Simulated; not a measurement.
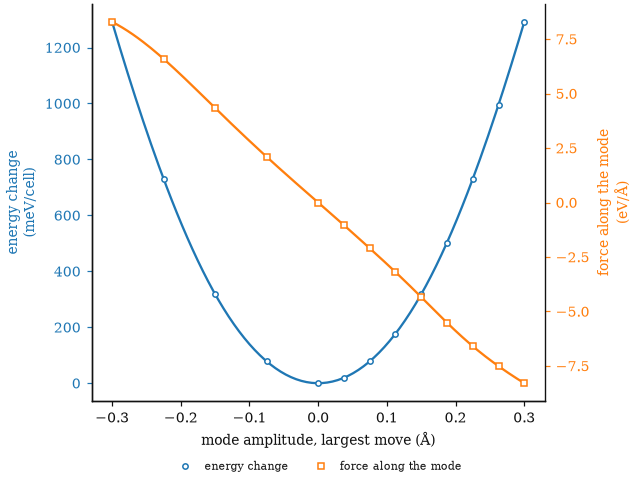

Method: a normal mode of the cell frozen into a crystal at growing amplitude, by plane-wave density functional theory with PAW datasets, free energies less that of the undisturbed cell; scalar-relativistic. Level: PBEsol, no spin polarisation.

```tsv
setting	value
wave cutoff	420 eV
k mesh	22×22×16
occupations	Gaussian
smearing width	0.15 eV
k shift	(0, 0, 0) (mesh steps)
start	relaxed
```

Starting cell:
```yaml
crystal:
  lattice:
    - [0.00000, -1.89000, -1.89000]
    - [0.00000, 1.89000, -1.89000]
    - [3.77999, 0.00000, 0.00000]
  atoms:
    - { symbol: Rh, position: [0.50000, 0.50000, 0.50000] }
    - { symbol: Rh, position: [0.00000, 0.00000, 0.00000] }
```

Displacement pattern for amplitude 1 (x, y, z for each atom, in the order of the cell):
| atom | x | y | z |
| --- | --- | --- | --- |
| Rh1 | 0.00 | −1.00 | 0.00 |
| Rh2 | 0.00 | 1.00 | 0.00 |

**Figure.** Energy change and force along the mode against mode amplitude for Rh, space group Fm-3m (No. 225).

The points at mode amplitude −0.225, −0.075, 0.15 and 0.3 follow from computed ones by symmetry.

The energy rises on both sides of the starting structure, which is therefore the lowest of these points. The energy change is 1291.6 meV/cell at mode amplitude −0.3000 Å and 1291.6 meV/cell at 0.3000 Å; the lowest computed point is at mode amplitude 0.0000 Å (0.0 meV/cell). The force along the mode falls from 8.3 eV/Å at mode amplitude −0.3000 Å to −8.3 eV/Å at 0.3000 Å, and changes sign near 0.000 Å. The harmonic force constant k (E = k x²/2 near the start) is 27.3 eV/Å². The phonon wavenumber is 190 cm⁻¹.

Timing: 9 of the runs behind this (PBEsol single point; inputs of 2 atoms) took 7.9 to 18 s of wall time each (median 14 s), on 2 threads of Arm Neoverse V2. Launch command: `dft run input.yaml --threads 2 --pin off --max-ram 5120MiB --backend cpu --events-out ev --progress --plain --runs-dir out`. The hosts were shared with other jobs. The program was a development build.
